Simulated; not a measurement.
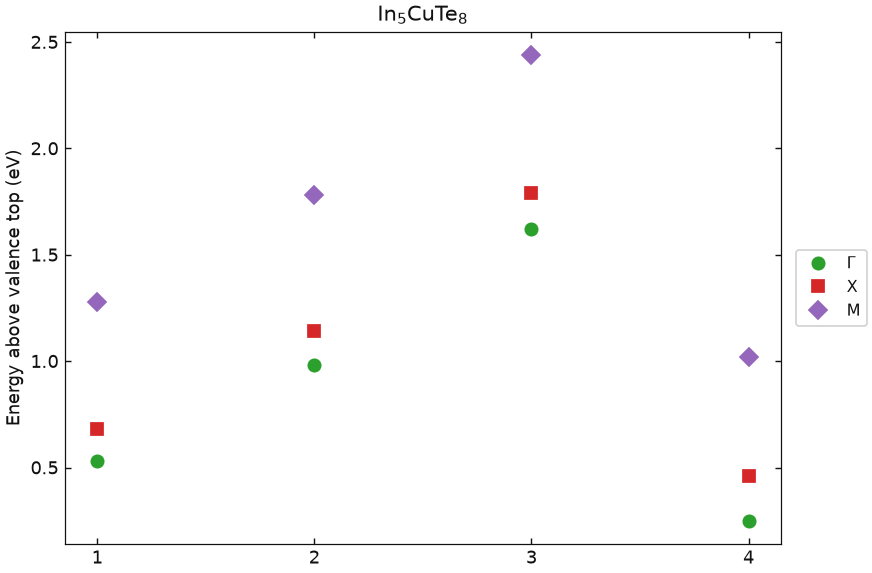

Lowest conduction level at each named k point, counted from the valence-band top at Γ, by several methods on one cell of In₅CuTe₈, space group C2, 14 atoms in the primitive cell, relaxed with r2SCAN; a = 7.67 Å, b = 7.67 Å, c = 8.84 Å, α = 90.04°, β = 90.04°, γ = 109.56°. All runs are without spin-orbit coupling and carry no moments. In reduced coordinates of the cell that was run, X is (0.5, −0.5, 0) and M is (0, −0.5, 0).

> Which column is which method? They are PBE0, PBE, r2SCAN and HSE06.

1 is r2SCAN; 2 is HSE06; 3 is PBE0; 4 is PBE.

| method | program | Γ (eV) | X (eV) | M (eV) |
| --- | --- | --- | --- | --- |
| PBE | unnamed code | 0.25 | 0.46 | 1.02 |
| r2SCAN | unnamed code | 0.53 | 0.68 | 1.28 |
| HSE06 | unnamed code | 0.98 | 1.14 | 1.78 |
| PBE0 | unnamed code | 1.62 | 1.79 | 2.44 |

> Does HSE06 shift these levels rigidly from PBE?

The shifts are +0.73 eV at Γ, +0.68 eV at X and +0.76 eV at M, and at points that aren't plotted +0.75 eV (Z), +0.80 eV (N) and +0.73 eV (I): over the named points that both runs hold, a spread of 0.11 eV on a mean of 0.74 eV, so one shift describes them well.

Settings. PBE: built-in PAW set, 4×4×4 k mesh, 420 eV cutoff, Fermi-Dirac smearing of 0.02 eV. r2SCAN: built-in PAW set, 4×4×4 k mesh, 500 eV cutoff, fixed occupations. HSE06: built-in PAW set, 2×2×2 k mesh, 420 eV cutoff, fixed occupations. PBE0: built-in PAW set, 2×2×2 k mesh, 420 eV cutoff, fixed occupations.

The cell comes from a database of computed structures, and whether it is the stable form of this composition wasn't checked. Spin-orbit coupling is left out, which matters for Te and In. r2SCAN, HSE06 and PBE0: the PAW data sets were made with another functional. LDA, GGA and most meta-GGA functionals understate gaps. HSE06 and PBE0: the k mesh is coarse, so the values aren't converged, least of all with exact exchange. In reduced coordinates of the cell that was run, Z is (0, 0, −0.5), N is (0, −0.5, 0.5) and I is (0.5, −0.5, −0.5).

Wall times with 14 atoms in the input: PBE band structure, 13 s; r2SCAN single point, 17 s; HSE06 single point, 2.2 min; PBE0 single point, 2.2 min. They ran on one NVIDIA H100 GPU, with 2 threads of AMD EPYC 7R13 (Zen 3). The times give a sense of scale, and aren't a controlled comparison. The hosts were shared, so the times are rough. The program was a development build.
